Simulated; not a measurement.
System: BaBrF, space group P4/nmm, 6 atoms in the cell.

```cif
data_structure
_symmetry_space_group_name_H-M 'P4/nmm:1'
_symmetry_Int_Tables_number 129
_cell_length_a 4.5232
_cell_length_b 4.5232
_cell_length_c 7.4782
_cell_angle_alpha 90.000
_cell_angle_beta 90.000
_cell_angle_gamma 90.000
_cell_volume 153.00
loop_
_atom_site_label
_atom_site_type_symbol
_atom_site_symmetry_multiplicity
_atom_site_Wyckoff_symbol
_atom_site_fract_x
_atom_site_fract_y
_atom_site_fract_z
_atom_site_occupancy
Ba1 Ba 2 c 0.50000 0.00000 0.19027 1
Br1 Br 2 c 0.50000 0.00000 0.65074 1
F1 F 2 a 0.00000 0.00000 0.00000 1
```

Method: DFT, PBE with spin-orbit coupling, plane waves, PAW, 6×6×4 k mesh.

Predict the main features of the density of states.

There is a gap; over the k points computed it is 4.71 eV (direct among those points). The upper group of valence states starts about 3.2 eV under the valence-band top (which lies at −2.4 eV on this axis), with a gap beneath it; it holds about 24 electrons a cell.

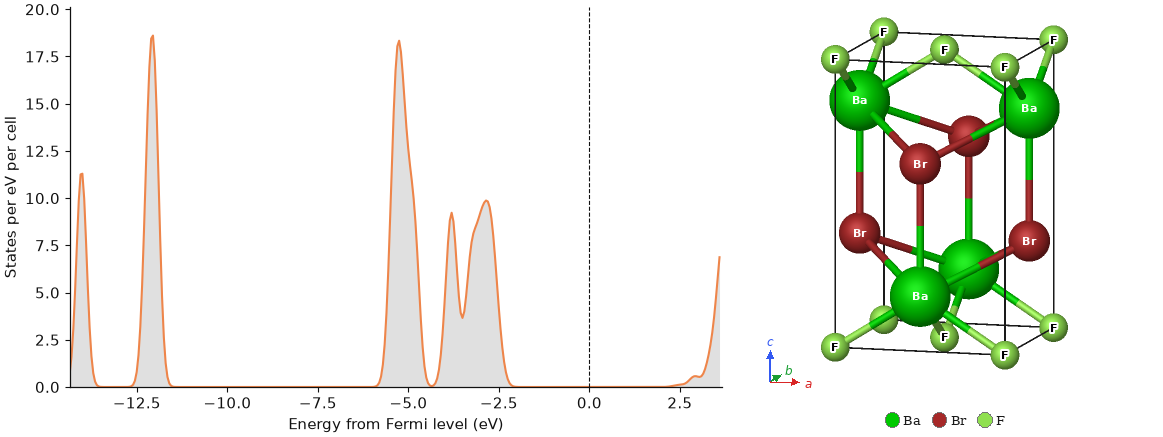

Density of states, beside the structure. Energies are counted from the Fermi level, put mid-gap where there is a gap. The curve is built from the levels of the k mesh with Gaussians 0.3 eV wide, which also blur the band edges.

The run behind this (6 atoms in its input) took 7.8 s on one NVIDIA H100 GPU, with 2 threads of AMD EPYC 7R13 (Zen 3). The host was shared with other jobs. The program was a development build.
